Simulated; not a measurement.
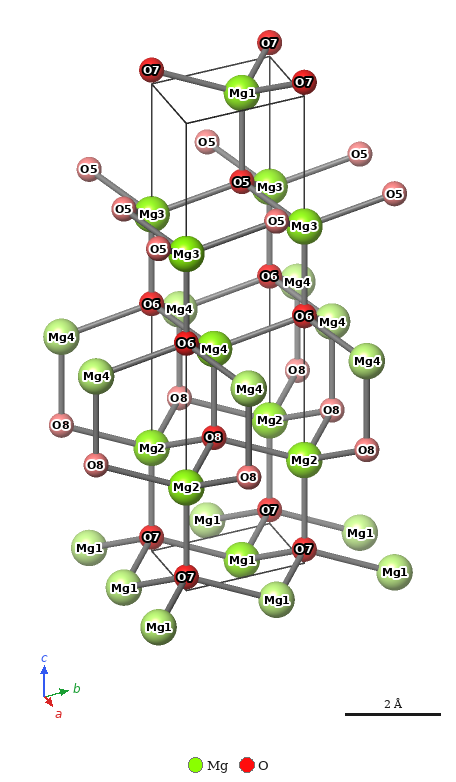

The structure as given in the input (ball-and-stick view of the cell of the calculation, seen slightly off an axis; neighbours outside the cell are drawn fainter; atoms are numbered from 1 in the order of the input). Near neighbours in the crystal (not all of them lie inside the picture): Mg has 4 O at 1.94 to 2.05 Å; O has 4 Mg at 1.94 to 2.05 Å.

**Two runs on MgO**

System: MgO (P6₃mc, 8 atoms in the cell).
Method of run A: DFT PBE, scalar-relativistic, plane waves, PAW, PAW set soft_1, no spin polarisation.

The structure derives from a Materials Project entry. Text and figures count atoms from 1; the logs count them from 0 in places.

**Input file, run A**
```yaml
crystal:
  lattice:
    - [3.3916163453, 0.0, 0.0]
    - [-1.6958081727, 2.9372259149, 0.0]
    - [0.0, 0.0, 10.2301323823]
  atoms:
    - { symbol: Mg, position: [0.3333333333, 0.6666666667, 0.9694906392] }
    - { symbol: Mg, position: [0.0, 0.0, 0.2208211786] }
    - { symbol: Mg, position: [0.0, 0.0, 0.7208211786] }
    - { symbol: Mg, position: [0.6666666667, 0.3333333333, 0.4694906392] }
    - { symbol: O, position: [0.3333333333, 0.6666666667, 0.7800420079] }
    - { symbol: O, position: [0.0, 0.0, 0.5296443544] }
    - { symbol: O, position: [0.0, 0.0, 0.0296443544] }
    - { symbol: O, position: [0.6666666667, 0.3333333333, 0.2800420079] }
basis:
  ecutwfc: 520.0
kpoints:
  mp_grid: { grid: [9, 9, 4] }
hamiltonian:
  xc: pbe
  pseudopotentials: { kind: paw, paw: { folder: soft_1 } }
scf:
  occupations: { method: gaussian, width: 0.05 }
output:
  forces: true
  stress: true
  eigenvalues: true
```

Launched with:
```bash
dft run input.yaml --threads 2 --pin off --max-ram 4096MiB --backend cpu --events-out ev --progress --plain --runs-dir out
```

Hardware: 2 threads of Arm Neoverse N1, 98 GiB of memory available, shared host.

**Output, shortened to warnings, some set-up lines, iterations and results (run A)**
```
Basis set: ecut = 520 eV, 2739 PW (Γ), exchange–correlation on 54×54×160 points (8 copies of the dense FFT grid, shifted against one another)
Symmetry: 12 space group operations
k-points: 36 of 324 (time reversal used)
Initial density: superposition of atomic densities (chi_scale 0.1, normalization cell, long waves kept (reshape's long-wave potential 0.00 eV rms))
[...]
SCF iter   1: F=—  HF=-9976.220448 eV  |F-HF|=—  |Δ(HF+E_count)|=         —  Δρ=6.70e-2  dr2=3.68e0  ethr=3.10e-3  ⟨swp⟩=6.5  Hψ=6485  notcnv=0  defer=1
SCF iter   2: F=—  HF=-9975.688508 eV  |F-HF|=—  |Δ(HF+E_count)|=   5.32e-1  Δρ=3.51e-2  dr2=1.25e0  ethr=3.10e-3  ⟨swp⟩=2.1  Hψ=2740  notcnv=0  defer=138
SCF iter   3: F=—  HF=-9975.651269 eV  |F-HF|=—  |Δ(HF+E_count)|=   3.72e-2  Δρ=6.02e-3  dr2=5.17e-2  ethr=1.95e-3  ⟨swp⟩=3.0  Hψ=2460  notcnv=0  defer=138
SCF iter   4: F=—  HF=-9975.664906 eV  |F-HF|=—  |Δ(HF+E_count)|=   1.36e-2  Δρ=1.47e-3  dr2=1.86e-3  ethr=8.08e-5  ⟨swp⟩=2.0  Hψ=1883  notcnv=0  defer=138
SCF iter   5: F=—  HF=-9975.668100 eV  |F-HF|=—  |Δ(HF+E_count)|=   3.19e-3  Δρ=2.68e-4  dr2=5.60e-5  ethr=2.91e-6  ⟨swp⟩=2.0  Hψ=2028  notcnv=0  defer=30
SCF iter   6: F=—  HF=-9975.668259 eV  |F-HF|=—  |Δ(HF+E_count)|=   1.60e-4  Δρ=8.63e-5  dr2=5.38e-6  ethr=8.76e-8  ⟨swp⟩=2.0  Hψ=1908  notcnv=0  defer=30
SCF iter   7: F=—  HF=-9975.668268 eV  |F-HF|=—  |Δ(HF+E_count)|=   9.00e-6  Δρ=1.45e-5  dr2=2.44e-7  ethr=8.40e-9  ⟨swp⟩=2.0  Hψ=1876  notcnv=0  defer=30
SCF iter   8: F=-9975.668269 eV  HF=-9975.668269 eV  |F-HF|=9.94e-9  |Δ(HF+E_count)|=   3.64e-7  Δρ=3.20e-6  dr2=9.71e-9  ethr=1.56e-10  ⟨swp⟩=9.6  Hψ=5820  notcnv=0
SCF 1 converged in 8 iterations: F = -9975.668269 eV  dr2 = 9.71e-9
SCF converged after 8 iterations
Free energy (F): -9975.668269 eV
Harris-Foulkes:  -9975.668269 eV  (|F-HF|=9.94e-9)
Internal energy: -9975.668269 eV  (E = F + TS)
E sigma→0 (E₀):  -9975.668269 eV
Fermi energy:    5.765133 eV
--- Per-component energies (eV) ---
  E_band       = -1391.162593
  E_kinetic    = 961.099054
  E_local      = -8001.184993  (includes V_loc(G=0)·N_el)
  E_nonlocal   = 988.337107
  E_hartree    = 2756.392730
  E_xc         = -397.534987
  E_vxc        = -508.733284  (∫ρ·V_xc dr)
  E_paw        = -1853.145950  (= ΣΔE_a)
  E_vpaw       = -343.467049  (= ΣTr[D̂ρ^β])
  E_aug_tail   = 0.000782  (compensation charges beyond the density's cutoff)
  E_ewald      = -4429.632011
  E_smearing   = -0.000000  (= −TS)
  E_closure    = -0.000000  (closes the sum)
  Σ components = -9975.668269   (vs F -9975.668269, Δ=0.00e0)
--- Forces (eV/Å), atoms counted from 1 ---
  atom   1  Mg     0.00000000    -0.00000000     0.48115438
  atom   2  Mg     0.00000000    -0.00000000     0.53258687
  atom   3  Mg     0.00000000     0.00000000     0.53258687
  atom   4  Mg    -0.00000000     0.00000000     0.48115438
  atom   5  O     -0.00000000    -0.00000000    -0.51300366
  atom   6  O     -0.00000000    -0.00000000    -0.50068149
  atom   7  O     -0.00000000     0.00000000    -0.50068149
  atom   8  O     -0.00000000     0.00000000    -0.51300366
  max |Σ_I F_I| component: 1.12e-4 eV/Å
--- Stress (GPa, compression-positive) ---
       -7.855799       0.000000       0.000000
        0.000000      -7.855799      -0.000000
        0.000000      -0.000000       4.388102
  P = ⅓ Tr σ = -3.7745 GPa (-37.745 kbar)
```

The input of run B differs as follows (lines with − go, lines with + come):
```diff
+  max_iter: 60
+magnetization:
+  spin_polarized: true
+  initial_magnetization: 15
```

Predict how the results change.

The energy is the same within 0.01 meV per atom. With spin allowed, the absolute moment of the cell comes to 0.00 μB. The SCF takes 17 iterations against 8. On the same kind of shared host run B took about 4.8 times as long.

**Output, shortened to warnings, some set-up lines, iterations and results (run B)**
```
WARN: the starting moments were not kept: the SCF closed with an absolute magnetisation of 2.0e-6 μB, where they sum to 15 μB in size (8 sites). That is at most 0.1 of that sum. Measured as dr2_m measures the in/out step, that magnetisation stands 3.6e-13 eV from none, at or under the dr2_threshold of 1.0e-7 eV: it is no larger than a step whose dr2_m would equal this threshold. The system may …
Basis set: ecut = 520 eV, 2739 PW (Γ), exchange–correlation on 54×54×160 points (8 copies of the dense FFT grid, shifted against one another)
Symmetry: 12 space group operations
k-points: 36 of 324 (time reversal used)
Initial density: superposition of atomic densities (chi_scale 0.1, normalization cell, long waves kept (reshape's long-wave potential 0.00 eV rms))
[...]
SCF iter   1: F=—  HF=-9909.742651 eV  |F-HF|=—  |Δ(HF+E_count)|=         —  Δρ=2.23e-1 (↑1.58e-1 ↓2.23e-1)  dr2=2.17e1  dr2_m=3.04e1  M=15.000 μB ∫|m|=15.000 μB  β_m=1.00  …
SCF iter   2: F=—  HF=-9951.381362 eV  |F-HF|=—  |Δ(HF+E_count)|=         —  Δρ=1.77e-1 (↑1.07e-1 ↓1.77e-1)  dr2=1.07e1  dr2_m=1.77e1  M=0.000 μB ∫|m|=1.393 μB  β_m=0.30  …
SCF iter   3: F=—  HF=-9959.100535 eV  |F-HF|=—  |Δ(HF+E_count)|=    7.72e0  Δρ=1.10e-1 (↑9.32e-2 ↓1.10e-1)  dr2=2.50e0  dr2_m=9.28e0  M=0.000 μB ∫|m|=0.995 μB  β_m=0.30  …
SCF iter   4: F=—  HF=-9967.183960 eV  |F-HF|=—  |Δ(HF+E_count)|=    8.08e0  Δρ=7.80e-2 (↑7.80e-2 ↓6.91e-2)  dr2=5.41e-1  dr2_m=4.91e0  M=0.000 μB ∫|m|=0.714 μB  β_m=0.30  …
SCF iter   5: F=—  HF=-9972.379176 eV  |F-HF|=—  |Δ(HF+E_count)|=    5.20e0  Δρ=5.25e-2 (↑5.08e-2 ↓5.25e-2)  dr2=1.97e-2  dr2_m=2.49e0  M=0.000 μB ∫|m|=0.570 μB  β_m=0.30  …
[... 8 lines ...]
SCF iter  14: F=—  HF=-9975.668269 eV  |F-HF|=—  |Δ(HF+E_count)|=   1.01e-7  Δρ=1.07e-5 (↑1.07e-5 ↓1.04e-5)  dr2=3.46e-7  dr2_m=2.15e-9  M=0.000 μB ∫|m|=0.000 μB  β_m=0.75  …
SCF iter  15: F=—  HF=-9975.668269 eV  |F-HF|=—  |Δ(HF+E_count)|=   7.74e-8  Δρ=1.98e-6 (↑1.98e-6 ↓1.91e-6)  dr2=9.71e-9  dr2_m=5.94e-10  M=0.000 μB ∫|m|=0.000 μB  β_m=0.67  …
SCF iter  16: F=—  HF=-9975.668269 eV  |F-HF|=—  |Δ(HF+E_count)|=  1.38e-10  Δρ=3.67e-7 (↑3.65e-7 ↓3.67e-7)  dr2=1.63e-10  dr2_m=7.92e-11  M=0.000 μB ∫|m|=0.000 μB  β_m=0.83  …
SCF iter  17: F=-9975.668269 eV  HF=-9975.668269 eV  |F-HF|=9.09e-12  |Δ(HF+E_count)|=  6.06e-10  Δρ=4.41e-8 (↑4.38e-8 ↓4.41e-8)  dr2=3.04e-12  dr2_m=1.13e-12  M=0.000 μB …
SCF 1 converged in 17 iterations: F = -9975.668269 eV  dr2 = 3.04e-12
WARN: the starting moments were not kept: the SCF closed with an absolute magnetisation of 2.0e-6 μB, where they sum to 15 μB in size (8 sites). That is at most 0.1 of that sum. Measured as dr2_m measures the in/out step, that magnetisation stands 3.6e-13 eV from none, at or under the dr2_threshold …
SCF converged after 17 iterations
Magnetization: 0.0000 μB (32.0000 up, 32.0000 down)
Absolute magnetization: 0.0000 μB (∫|ρ↑−ρ↓|, with the PAW one-centre terms)
Spin contamination: 0.0000 ħ² per cell (⟨S²⟩ above its minimum at these occupations)
Per-site moments (μB) at R_I (Å): [(-1.1718606249231245e-8, 0.7994598883608747), (-9.887462986450538e-9, 0.806752740747399), (-9.887462879321614e-9, 0.8067527407473987), (-1.1718606274253475e-8, 0.7994598883608741), (1.7344791647191987e-7, 0.7994598883608747), (2.581453176971505e-7, …
Free energy (F): -9975.668269 eV
Harris-Foulkes:  -9975.668269 eV  (|F-HF|=9.09e-12)
Internal energy: -9975.668269 eV  (E = F + TS)
E sigma→0 (E₀):  -9975.668269 eV
Fermi energy:    5.765130 eV
--- Per-component energies (eV) ---
  E_band       = -1391.164006
  E_kinetic    = 961.098669
[...]
```

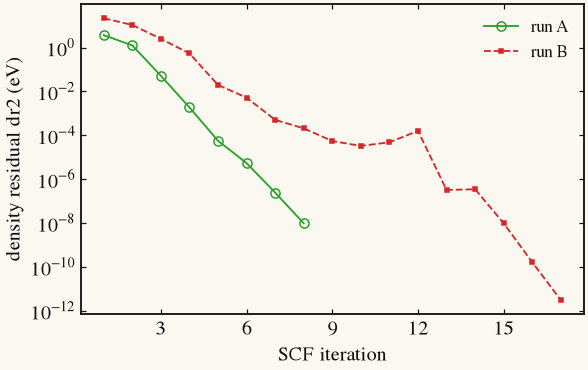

Convergence of the two runs: density residual dr2 against the SCF iteration. Run A takes 8 iterations in all, and run B takes 17.

**The two runs side by side**

```tsv
quantity	run A	run B
outcome	converged	converged
free energy per atom (eV)	−1246.9585	−1246.9585
gap on the mesh (eV)	3.13	3.13
pressure (GPa)	−3.77	−3.77
largest force (eV/Å)	0.533	0.533
SCF iterations	8	17
irreducible k-points	36	36
plane waves at Γ	2739	2739
net moment of the cell (μB)	–	0.00
absolute moment of the cell (μB)	–	0.00
wall time (shared host)	15 s	70 s
```

For run B: A setting was made wrong on purpose: a spin that needn't suit the system (`magnetization`). It hardly changed the energy here: the run converged to that of the sound run within 1 meV per atom. Warnings: starting moments were lost or changed.
